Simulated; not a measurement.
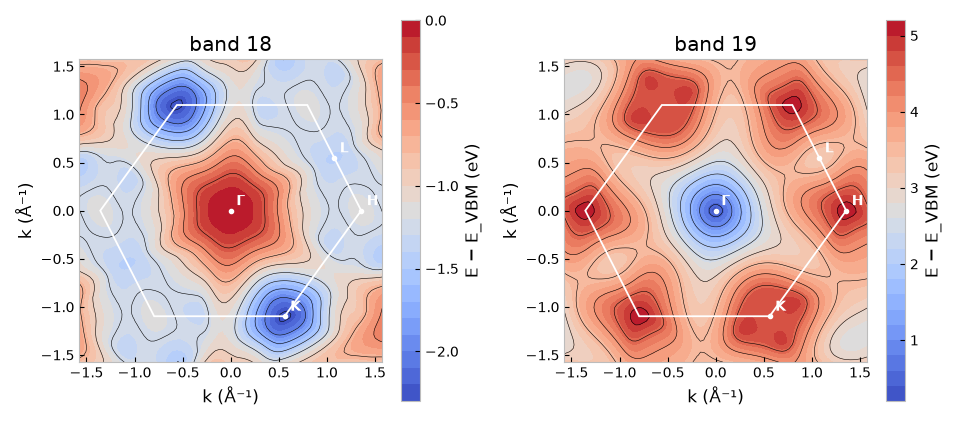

Two bands of InGaN2 (space group P3m1, No. 156) over the plane through Γ, H and L: the highest mostly filled and the lowest mostly empty one.

All numbers here come from DFT PBE, scalar-relativistic, plane waves, PAW; levels and slopes on a dense k mesh at the converged density. No spin polarisation. Mesh 24×24×14, interpolated with the band slopes. Unrelaxed database geometry. The cell comes from a database of computed structures, not from a measurement.

> Give both levels and their distance at the named points.

```csv
point,lower band (eV),upper band (eV),distance (eV)
Γ,0.00,0.23,0.23
K,−2.27,4.70,6.97
H,−1.16,5.19,6.35
L,−1.44,3.29,4.72
```

> Where are the band edges of the whole zone?

The valence band has one maximum at Γ, two bands meeting there, with masses of 0.037 and 2.24 mₑ along x, 0.037 and 2.24 mₑ along y and 2.42 mₑ along z; the conduction band has one minimum at Γ, principal masses 0.039, 0.039 and 0.057 mₑ. The gap is direct, 0.23 eV at this level of theory (semilocal functionals give gaps that are too small, and can reorder valleys that lie close).

Spin-orbit coupling, left out here, can change the gap, its kind, the place of the band edges and the masses, since the compound holds In.

Time and hardware: the run behind this (4 atoms in its input) needed 96 s on one thread of Arm Neoverse V2, with a peak memory of 0.72 GiB. Launch command: `dft run input.yaml --threads 1 --pin off --max-ram 3072MiB --backend cpu --events-out ev --progress --plain --runs-dir out`. The host was shared, so the time is rough. The program was a development build.
